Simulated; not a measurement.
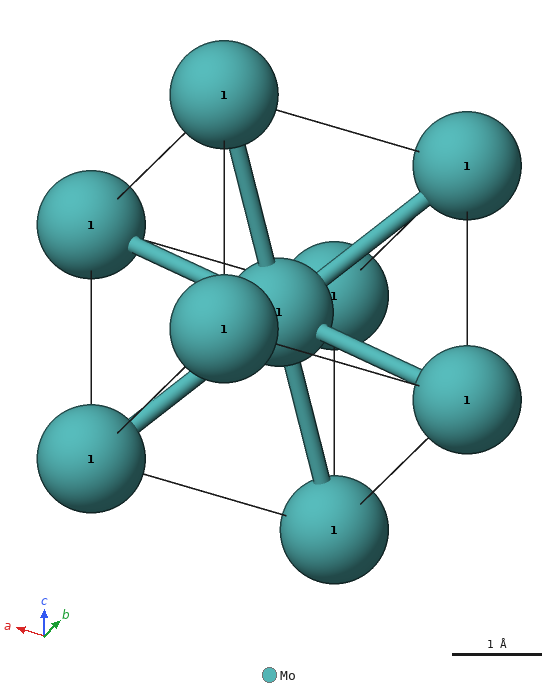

This is a symmetric starting cell of Mo. The picture is a ball-and-stick view of the conventional cell (2 times the calculation's cell), seen from a free direction. Lengths and directions refer to the drawn axes.

All numbers below come from DFT r2SCAN, scalar-relativistic, plane waves, PAW. (plane-wave cutoff 500 eV; k-point mesh 18 × 18 × 18; occupations gaussian; smearing width 0.1 eV; no spin polarisation)

Change: All lengths are scaled by +1.3 % (volume +3.9 %), the atoms keeping their fractional coordinates. No relaxation follows. The starting cell wasn't computed here and needn't be at equilibrium, so the pressure needn't be due to the change alone.

Input
```yaml
crystal:
  lattice:
    - [-1.59118735, 1.59118735, 1.59118735]
    - [1.59118735, -1.59118735, 1.59118735]
    - [1.59118735, 1.59118735, -1.59118735]
  atoms:
    - { symbol: Mo, position: [0.0, 0.0, 0.0] }
basis:
  ecutwfc: 500
kpoints:
  mp_grid: { grid: [18, 18, 18] }
hamiltonian:
  xc: r2scan
scf:
  occupations: { method: gaussian, width: 0.1 }
output:
  forces: true
  stress: true
  eigenvalues: true
```

Run as
```bash
dft run input.yaml --threads 1 --pin off --max-ram 1331MiB --backend cpu --events-out ev --progress --plain --runs-dir out
```

Q: What is the effect?

A: Some distances before and after: Mo–Mo 2.721 → 2.756 Å. The space group stays Im-3m (No. 229). The pressure is −7.7 GPa (not all of it need come from the change, since the unchanged cell can be under pressure at this level too). All forces vanish by symmetry.

Time and hardware: the r2SCAN single point behind this took 5.3 s of wall time on one thread (processor not recorded). The program was a development build.
